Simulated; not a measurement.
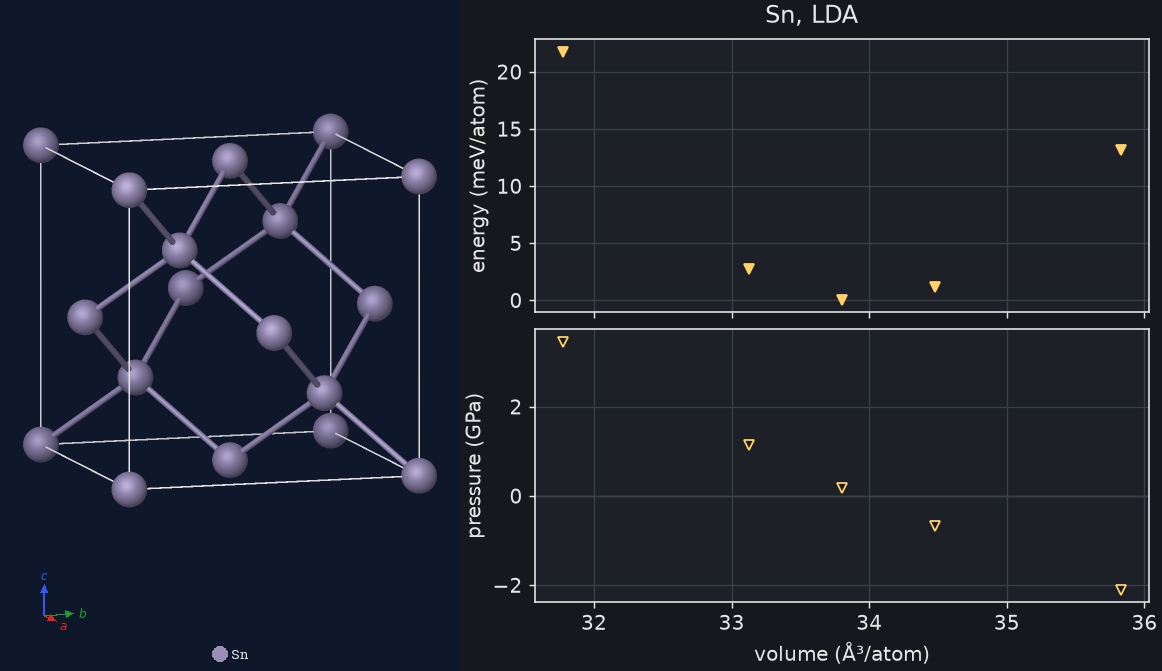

The figure shows the energy and pressure against volume for Sn, space group Fd-3m (No. 227). The conventional cell is drawn beside the plot.

Cell as given: a = 4.573 Å, b = 4.573 Å, c = 4.573 Å, α = 60.00°, β = 60.00°, γ = 60.00°; 2 atoms.

Calculation: all-electron LAPW DFT, no spin polarisation; energies at scaled volumes of the given cell, shape and fractions fixed, counted from the fit's minimum, third-order Birch-Murnaghan fit. Level: LDA.

```
         setting                                   value
          k mesh                                   7×7×7
     occupations                             Fermi–Dirac
  smearing width                                 0.05 eV
      potentials  all electron LAPW, scalar relativistic
program settings               basis error eV/atom 0.001
```

The points at volume 32.45 Å³/atom and 35.16 Å³/atom are left out of the plot. What values does the calculation give there?

| volume (Å³/atom) | energy (meV/atom) | pressure (GPa) |
| --- | --- | --- |
| 32.45 | 9.82 | 2.23 |
| 35.16 | 5.71 | −1.44 |

Cost: the LDA equation of state behind this (2 atoms in its input) took 97 s on one thread of Intel Xeon at 2.5 GHz (Skylake/Cascade Lake). The host was shared, so the time is rough. The program was a development build.
